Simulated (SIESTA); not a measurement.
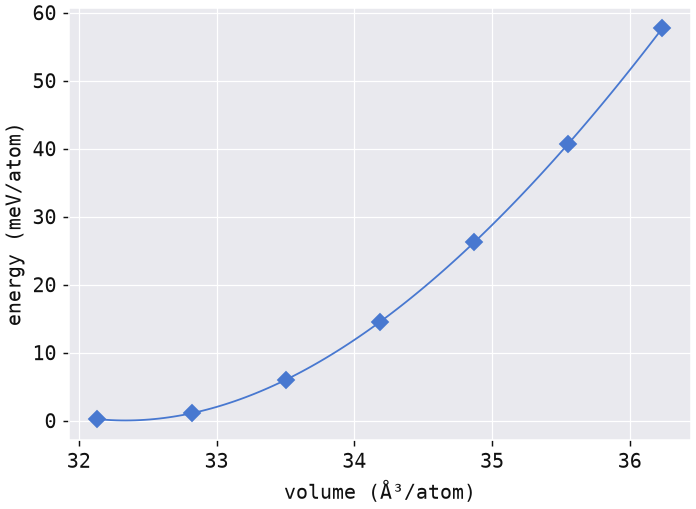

The figure shows the energy against volume for TlBiTe₂, space group R-3m (No. 166).

Structure:
```
CELL_PARAMETERS angstrom
2.26333 1.30673 7.70588
-2.26333 1.30673 7.70588
0.00000 -2.61347 7.70588
ATOMIC_POSITIONS crystal
Bi 0.50000 0.50000 0.50000
Tl 0.00000 0.00000 0.00000
Te 0.25000 0.25000 0.25000
Te 0.75000 0.75000 0.75000
```

Method: DFT in numerical atomic orbitals with pseudopotentials, no spin polarisation; energies at scaled volumes of the given cell, shape and fractions fixed, counted from the fit's minimum, third-order Birch-Murnaghan fit (SIESTA 5.4.2). Level: LDA.

- k mesh: 7×7×7
- occupations: Fermi–Dirac
- smearing width: 0.05 eV
- potentials: PseudoDojo 0.4 standard, converted to PSML, two zetas on semicore shells
- program settings: basis DZP, mesh cutoff 500 Ry

From this curve and the settings, what does the calculation give for the pressure at the same points?

The pressure falls from 0.31 GPa at volume 32.13 Å³/atom to −4.26 GPa at 36.24 Å³/atom, and changes sign near 32.35 Å³/atom.

```
volume (Å³/atom)  pressure (GPa)
           32.13            0.31
           32.82           -0.69
           33.50           -1.59
           34.19           -2.38
           34.87           -3.08
           35.55           -3.71
           36.24           -4.26
```

Limits of the calculation: mulliken charges of long orbitals; spin-orbit coupling left out, heavy elements; the atomic fractions, and in a volume scan the shape, are frozen while scaling, which makes layered, chain and framework solids too stiff.

Wall time of the runs with 4 atoms in the input, where recorded: LDA single point (6 runs), 3 to 3.6 min each; LDA equation of state, 24 min. They ran on one thread of Arm Neoverse V2. This isn't a like-for-like benchmark. The hosts were shared with other jobs.
